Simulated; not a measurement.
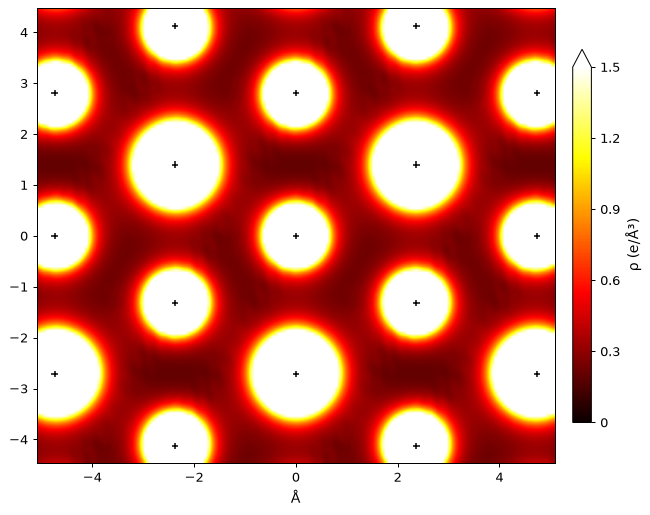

The valence electron density on a plane through atoms (crosses mark nuclei in the plane).

Method: DFT r2SCAN, scalar-relativistic, plane waves, PAW.

Candidates:
A. ZrV2, a = 7.44 Å, b = 7.44 Å, c = 7.44 Å, α = 90.00°, β = 90.00°, γ = 90.00°. Space group Fd-3m; spin-polarised.
B. Ga2Os, a = 4.74 Å, b = 8.24 Å, c = 8.75 Å, α = 90.00°, β = 90.00°, γ = 90.00°. Space group Fddd; computed without spin polarisation.
C. TiAl3, a = 5.59 Å, b = 5.59 Å, c = 7.91 Å, α = 90.00°, β = 90.00°, γ = 90.00°. Space group Cmcm; a cell that goes back to a database of computed crystals (as listed there, or changed since), not necessarily the ambient phase; not relaxed (largest force 0.6 eV/Å); computed without spin polarisation.

Question: Which candidate gave the map?

Answer: Candidate B: Ga2Os on the (001) plane of the conventional cell, which holds Ga and Os. Ga–Ga (2.71 Å): ρ is about 0.23 e/Å³ halfway. Ga–Os (2.72 Å): the density is about 0.35 e/Å³ at the midpoint.

Wall times: r2SCAN single point (2 runs, 6 to 8 atoms), 41 to 81 s each on 1 to 2 threads; r2SCAN cell relaxation (6 atoms), 3 min on one thread. They ran on various Arm Neoverse and Intel Xeon processors. Each time covers all that its run computed. The hosts were shared, so the times are rough. The program was a development build.
